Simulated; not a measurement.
Read the following structure.

```
Al N O
1.0
     6.21883    0.00000    0.00000
     0.00000    4.97878    0.00000
     0.00000    0.00000   26.01578
Al N O
12 14 1
Direct
  0.50000 0.99844 0.32068
  0.00000 0.99844 0.32068
  0.75000 0.49844 0.35519
  0.25000 0.49844 0.35519
  0.75000 0.99844 0.42419
  0.25000 0.99844 0.42419
  0.00090 0.49716 0.45706
  0.49909 0.49715 0.45706
  0.00092 0.00429 0.52973
  0.49906 0.00428 0.52975
  0.24998 0.47616 0.55547
  0.74999 0.47147 0.55103
  0.50000 0.61656 0.32068
  0.00000 0.61656 0.32068
  0.75000 0.11656 0.35519
  0.25000 0.11656 0.35519
  0.75000 0.61656 0.42419
  0.25000 0.61656 0.42419
  0.99975 0.11651 0.45766
  0.50025 0.11650 0.45767
  0.00107 0.62164 0.52784
  0.49891 0.62163 0.52784
  0.24998 0.11949 0.56024
  0.75000 0.11848 0.56091
  0.24967 0.64478 0.63200
  0.24872 0.84361 0.65354
  0.24763 0.03665 0.67932
```

Before looking at a picture, describe the arrangement of atoms.

The formula is Al12N14O. The cell comprises 1 formula unit: 12 Al, 14 N, 1 O. O is linked to one N at 1.17 Å. The contacts within bonding distance build Al12N14O layers parallel to (001).

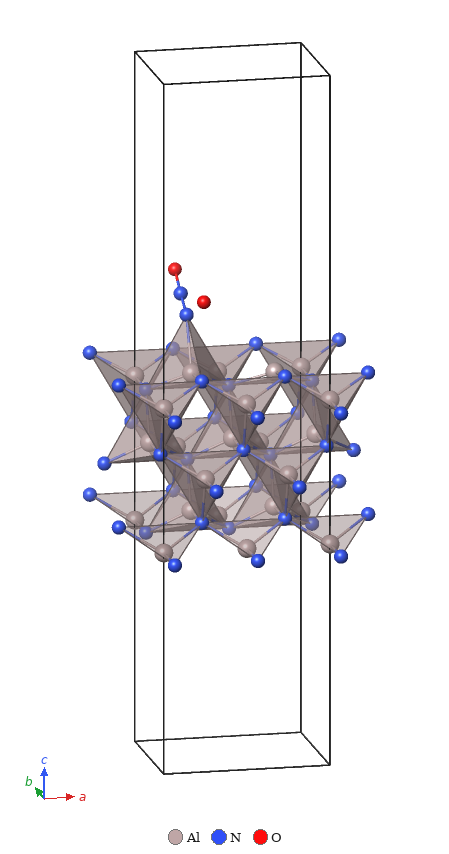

Polyhedral representation of a periodic structure, projected slightly off an axis. The frame is the simulation cell; atoms at its boundary are shown with their periodic copies. A few atoms beyond the faces are included.

Origin of the cell: a structure based on an entry of the Crystallography Open Database, from which, or from its relaxed cell, a slab was cut and an adsorbate added. The atoms were relaxed in a fixed cell with DFT PBE+D3(BJ), scalar-relativistic, plane waves, PAW, but for twelve held in place.

Some atoms or directions were held in place while the rest relaxed, and force components of up to 1.9 eV/Å remain.

Cost: the PBE+D3(BJ) relaxation behind this (27 atoms in its input) took 14 min (wall time) on 2 threads of Arm Neoverse V2, with a peak memory of 1.2 GiB. Command: `dft run input.yaml --threads 2 --pin off --max-ram 5120MiB --backend cpu --events-out ev --progress --plain --runs-dir out`. The host was shared, and the program was a development build.
